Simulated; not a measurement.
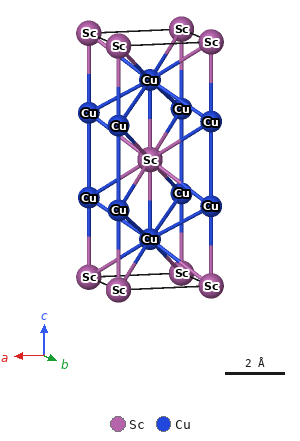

Phonons of crystalline ScCu2, space group I4/mmm (No. 139), at the zone centre. Style: ball-and-stick. Shown: the conventional cell (2 times the calculation's cell), from a free direction. Lengths and directions refer to the drawn axes.

These are results of DFT PBE, scalar-relativistic, plane waves, PAW, not measurements. Set-up: plane-wave cutoff 420 eV; k-point mesh 20 × 20 × 20; occupations fermi dirac; smearing width 0.15 eV; no spin polarisation.

The frequencies depend somewhat on the k-mesh and the smearing.

Q: List the optical modes.

A: The calculation's cell holds 3 atoms, so there are 6 optical modes, in 4 levels. The optical modes span E_g + A₁g + E_u + A₂u. No level is unstable.

```tsv
level	symmetry	frequency (cm⁻¹)	activity
1	E_g	151	Raman-active
2	A₁g	159	Raman-active
3	E_u	213	infrared-active
4	A₂u	251	infrared-active
```

The crystal is a metal, so free carriers screen the infrared response.

The modes drawn as arrows (one member of each degenerate set):

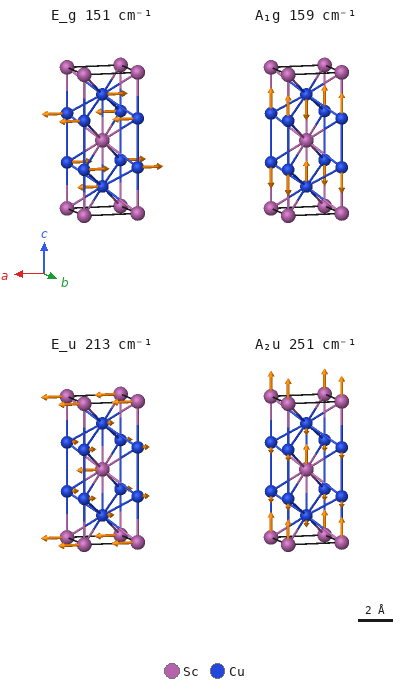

Cost: the PBE phonon run behind this needed 24 min on one thread of Intel Xeon Platinum 8488C (Sapphire Rapids), with a peak memory of 2.1 GiB. Command: `dft run input.yaml --threads 1 --pin off --max-ram 2560MiB --backend cpu --events-out ev --progress --plain --runs-dir out`. The host was shared with other jobs. The program was a development build.
